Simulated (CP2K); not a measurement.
# TiFe: 6 runs along one coordinate

System: TiFe (Pm-3m, 2 atoms in the cell).
Method: Kohn-Sham DFT of a periodic cell, PBEsol, GTH-PBE with UZH-TZVP basis (short-range sets on d metals), spin-polarised (CP2K 2026.2).

The 6 runs differ only in the geometry, by an even scaling of the cell at fixed fractional positions. The structure derives from an entry of the Crystallography Open Database.

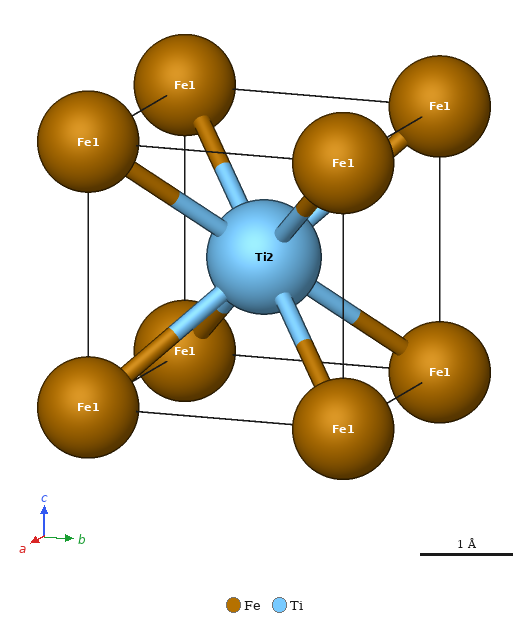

Figure 1. The structure of run 4 (ball-and-stick view of the cell of the calculation, seen slightly off an axis; atoms are numbered from 1 in the order of the input). An atom can appear more than once, as a periodic image.

**Input of run 4**
```
&GLOBAL
  PROJECT tife_eos
  RUN_TYPE ENERGY_FORCE
  PRINT_LEVEL LOW
&END GLOBAL
&FORCE_EVAL
  METHOD QS
  STRESS_TENSOR ANALYTICAL
  &DFT
    BASIS_SET_FILE_NAME BASIS_MOLOPT_UZH
    BASIS_SET_FILE_NAME BASIS_MOLOPT_UCL
    POTENTIAL_FILE_NAME POTENTIAL_UZH
    UKS T
    MULTIPLICITY 5
    WFN_RESTART_FILE_NAME previous-RESTART.kp
    &MGRID
      CUTOFF 500
      REL_CUTOFF 60
      NGRIDS 5
    &END MGRID
    &QS
      METHOD GPW
      EPS_DEFAULT 1.0E-10
    &END QS
    &KPOINTS
      SCHEME MONKHORST-PACK 9 9 9
      GAMMA_CENTERED T
      SYMMETRY T
      SYMMETRY_BACKEND SPGLIB
    &END KPOINTS
    &SCF
      SCF_GUESS RESTART
      EPS_SCF 1.0E-6
      MAX_SCF 150
      ADDED_MOS 16 20
      CHOLESKY OFF
      EPS_EIGVAL 1.0E-7
      &DIAGONALIZATION ON
        ALGORITHM STANDARD
      &END DIAGONALIZATION
      &MIXING ON
        METHOD PULAY_MIXING
        ALPHA 0.4
        BETA 1.5
        NBUFFER 6
      &END MIXING
      &SMEAR ON
        METHOD FERMI_DIRAC
        ELECTRONIC_TEMPERATURE [K] 580.226
      &END SMEAR
    &END SCF
    &XC
      &XC_FUNCTIONAL
        &PBE
          PARAMETRIZATION PBESOL
        &END PBE
      &END XC_FUNCTIONAL
    &END XC
    &PRINT
      &KPOINTS ON
      &END KPOINTS
      &MULLIKEN ON
      &END MULLIKEN
      &MO ON
        ENERGIES T
        OCCUPATION_NUMBERS T
        &EACH
          QS_SCF 0
        &END EACH
        ADD_LAST NUMERIC
      &END MO
    &END PRINT
  &END DFT
  &SUBSYS
    &CELL
      A 2.9957091837 0.0000000000 0.0000000000
      B 0.0000000000 2.9957091837 0.0000000000
      C 0.0000000000 0.0000000000 2.9957091837
      PERIODIC XYZ
    &END CELL
    &COORD
      Fe  0.0000000000 0.0000000000 0.0000000000
      Ti  1.4978545918 1.4978545918 1.4978545918
    &END COORD
    &KIND Fe
      BASIS_SET TZVP-MOLOPT-PBE-GTH-q16
      POTENTIAL GTH-PBE-q16
      MAGNETIZATION 3.0
    &END KIND
    &KIND Ti
      BASIS_SET TZVP-MOLOPT-SR-GTH-q12
      POTENTIAL GTH-PBE-q12
      POTENTIAL_FILE_NAME GTH_POTENTIALS
      MAGNETIZATION 1.0
    &END KIND
    &PRINT
      &ATOMIC_COORDINATES ON
      &END ATOMIC_COORDINATES
      &CELL ON
      &END CELL
    &END PRINT
  &END SUBSYS
  &PRINT
    &FORCES ON
    &END FORCES
    &STRESS_TENSOR ON
    &END STRESS_TENSOR
  &END PRINT
&END FORCE_EVAL
```

Command:
```bash
OMP_NUM_THREADS=1 cp2k.psmp -i tife_eos.inp -o tife_eos.out
```

Lattice vectors (Å) and fractional positions of run 4:
```
   2.995709    0.000000    0.000000
   0.000000    2.995709    0.000000
   0.000000    0.000000    2.995709
Fe  0.000000  0.000000  0.000000
Ti  0.500000  0.500000  0.500000
```

Run 3 differs from it as follows:
```diff
-      A 2.9957091837 0.0000000000 0.0000000000
-      B 0.0000000000 2.9957091837 0.0000000000
-      C 0.0000000000 0.0000000000 2.9957091837
+      A 2.9560262438 0.0000000000 0.0000000000
+      B 0.0000000000 2.9560262438 0.0000000000
+      C 0.0000000000 0.0000000000 2.9560262438
-      Ti  1.4978545918 1.4978545918 1.4978545918
+      Ti  1.4780131219 1.4780131219 1.4780131219
```

**Results, with one run withheld**

| run | volume per atom (Å³) | free energy per atom, from the lowest run given (meV) | pressure (GPa) |
| --- | --- | --- | --- |
| 1 | 12.388 | 0.00 | 1.03 |
| 2 | 12.651 | 1.90 | −3.26 |
| 3 | 12.915 | ? | ? |
| 4 | 13.442 | 46.44 | −13.75 |
| 5 | 13.706 | 71.41 | −16.55 |
| 6 | 13.969 | 100.75 | −19.07 |

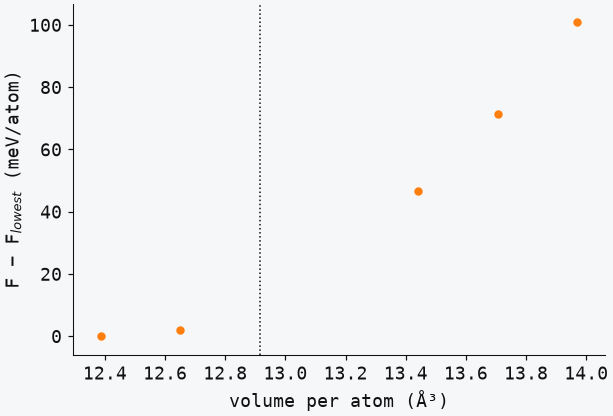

Figure 2. Free energy per atom of the runs given; the dotted line marks run 3.

Fit the runs given and predict run 3.

A cubic polynomial in V^(−2/3) (the Birch–Murnaghan form), fitted to the 5 runs given, misses them by at most 0.11 meV per atom. With x = V^(−2/3) − 0.17897 Å⁻², it reads F = 27.945 − 7749.4 x + 5.2022e+05 x² + 1.7443e+06 x³ (meV per atom). At run 3 it gives 10.87 meV per atom, and the run itself gives 10.50. The slope of the fit gives a pressure −dF/dV of −7.37 GPa there, and the run prints −7.12 GPa. The two needn't agree exactly: the fit is approximate, and the printed stress carries an error of its own. The fit has its minimum at 12.450 Å³ per atom, where V d²F/dV² gives 221 GPa: the bulk modulus at this level, since symmetry fixes the shape and the positions.

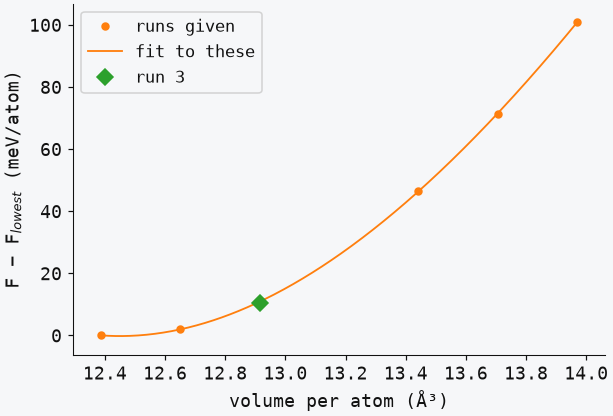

Figure 3. The fit and the withheld run.

**Some lines of the output (run 3)**
```
[...]
 CELL| Volume [angstrom^3]:                                            25.830027
 CELL_REF| Volume [angstrom^3]:                                        25.830027
                        Smear method:                                FERMI_DIRAC
  Step     Update method      Time    Convergence         Total energy    Change
  Fermi energy:                                                 0.49431687511614
  Total energy:                                              -181.56013313126292
  Total energy (extrapolated to T->0):                       -181.56003487905267
 MO| E(Fermi):            0.494317 a.u.         13.451046 eV
 MO| Band gap:            0.025116 a.u.          0.683435 eV
 MO| Band gap:            0.050502 a.u.          1.374241 eV
 MO| Band gap:            0.062516 a.u.          1.701154 eV
 MO| Band gap:            0.064514 a.u.          1.755512 eV
 MO| Band gap:            0.008064 a.u.          0.219426 eV
 MO| Band gap:            0.019569 a.u.          0.532504 eV
```

Cost: 6 timed runs behind this (PBEsol single point; inputs of 2 atoms) took 89 s to 2.7 min of wall time each (median 98 s), on one thread of Arm Neoverse V2. The hosts were shared with other jobs.
